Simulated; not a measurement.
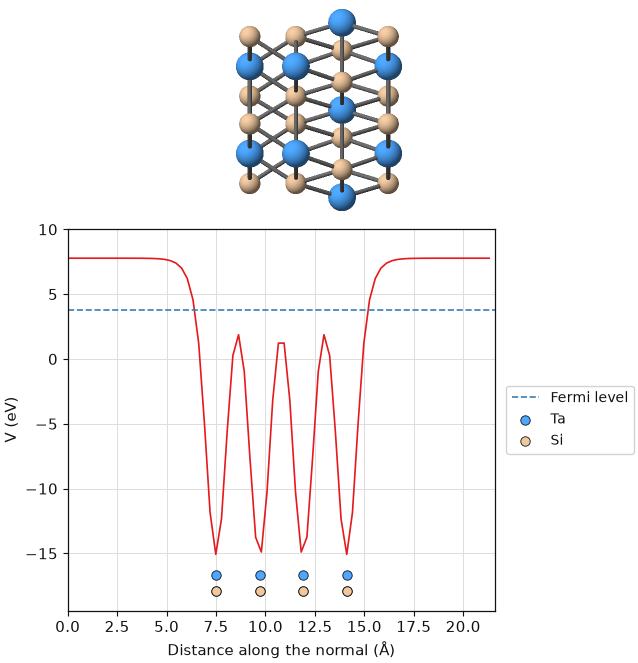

What does the plot show?

Plane-averaged electrostatic potential energy of an electron across the slab; circles at the bottom mark the heights of the atoms. The structure is drawn too. System: a (001) slab cut from TaSi2 (P6_222), unrelaxed, ended by TaSi₂ planes, 12 atoms in the cell. Method: DFT PBE, scalar-relativistic, plane waves, PAW, no spin polarisation, 9×9×1 k mesh.

The work function is 4.02 eV, the same on both faces. The two vacuum levels agree, so the slab has no net dipole along its normal. The outermost atoms are 6.6 Å apart, which leaves 15.0 Å of vacuum in a cell 21.6 Å high.

The atoms aren't at rest in this cell (largest force 1.2 eV/Å), so the relaxed material can differ. Spin-orbit coupling is left out, which matters for Ta.

Run time: the PBE single point behind this (12 atoms in its input) needed 4 min of wall time on one thread of Intel Xeon at 2.5 GHz (Skylake/Cascade Lake), with a peak memory of 1 GiB. The host was shared, and the program was a development build.
